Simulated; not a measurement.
The compound is KCrSe2 (space group R-3m, No. 166), taken as the end point of a relaxation in a fixed cell with DFT PBE, scalar-relativistic, plane waves, PAW.

```cif
data_structure
_symmetry_space_group_name_H-M 'P 1'
_symmetry_Int_Tables_number 1
_cell_length_a 3.8015
_cell_length_b 3.8015
_cell_length_c 22.1766
_cell_angle_alpha 90.000
_cell_angle_beta 90.000
_cell_angle_gamma 120.000
_cell_volume 277.54
loop_
_atom_site_label
_atom_site_type_symbol
_atom_site_fract_x
_atom_site_fract_y
_atom_site_fract_z
_atom_site_occupancy
K1 K 0.00000 0.00000 0.00000 1
Cr1 Cr 0.66667 0.33333 0.83333 1
Se1 Se 0.00000 0.00000 0.77331 1
Se2 Se 0.33333 0.66667 0.89335 1
K2 K 0.66667 0.33333 0.33333 1
Cr2 Cr 0.33333 0.66667 0.16667 1
Se3 Se 0.66667 0.33333 0.10665 1
Se4 Se 0.00000 0.00000 0.22669 1
K3 K 0.33333 0.66667 0.66667 1
Cr3 Cr 0.00000 0.00000 0.50000 1
Se5 Se 0.33333 0.66667 0.43998 1
Se6 Se 0.66667 0.33333 0.56002 1
```

Describe the stacking along c, with columns A (0, 0), B (1/3, 2/3), C (2/3, 1/3) of the hexagonal mesh.

K(A) – Se(C) – Cr(B) – Se(A) – K(C) – Se(B) – Cr(A) – Se(C) – K(B) – Se(A) – Cr(C) – Se(B) (twelve layers in 22.18 Å).

Se layers alone: CABCAB, the cubic type.

Cr: three octahedral sites; K: three octahedral sites, counted in one hexagonal cell.

Polytype symbol O3, Delmas's symbol (site of K and number of slabs in the repeat).

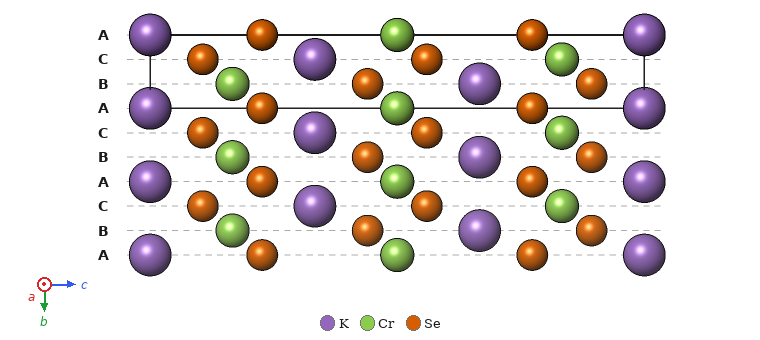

The picture looks along a close-packed row of the hexagonal mesh; c points to the right. The dashed lines mark the three columns A (0, 0), B (1/3, 2/3) and C (2/3, 1/3). The sequence starts with the first layer at or above the cell's origin.

The PBE relaxation behind this (4 atoms in its input) took 89 s of wall time on one thread (processor not recorded). Command: `dft run input.yaml --threads 1 --pin off --max-ram 2560MiB --backend cpu --events-out ev --progress --plain --runs-dir out`. The program was a development build.
